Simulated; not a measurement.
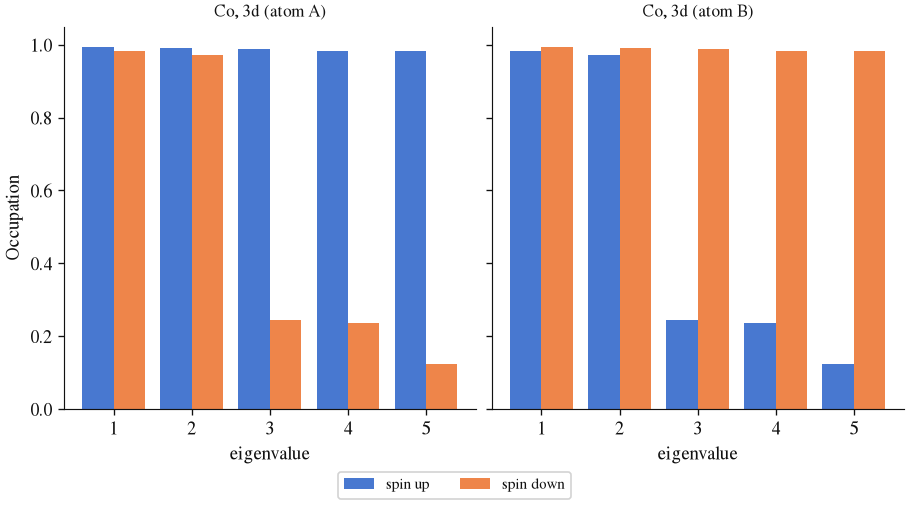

Describe the figure.

Eigenvalues of the local occupation matrix of the d shell, one panel for each unlike atom (Löwdin-orthogonalised atomic projectors). System: BaCoS₂, space group Cmme, 8 atoms in the cell, BaCoS2 type. Computed with an electronic-structure code: DFT PBE+U, scalar-relativistic, plane waves, PAW, Ueff = 3 eV on Co atom 3 d; Ueff = 3 eV on Co atom 4 d, spin-polarised, 4×4×2 k mesh, 420 eV cutoff, Gaussian smearing of 0.05 eV.

Counting eigenvalues over 0.6 as filled, Co (atom A) has 7 filled d states (d⁷), 5 up and 2 down, high spin; the eigenvalues sum to 7.5; Co (atom B) has 7 filled d states (d⁷), 2 up and 5 down, high spin; the eigenvalues sum to 7.5. The small eigenvalues come from mixing with neighbours' orbitals.

Start of the run: natural orbitals of the symmetric run, filled by rank. Such runs often end in metastable states, so this need not be the lowest one.

Cost: the run behind this (8 atoms in its input) took 19 s of wall time on 4 threads of Arm Neoverse V2, with a peak memory of 0.7 GiB. The host was shared, so the time is rough. The program was a development build.
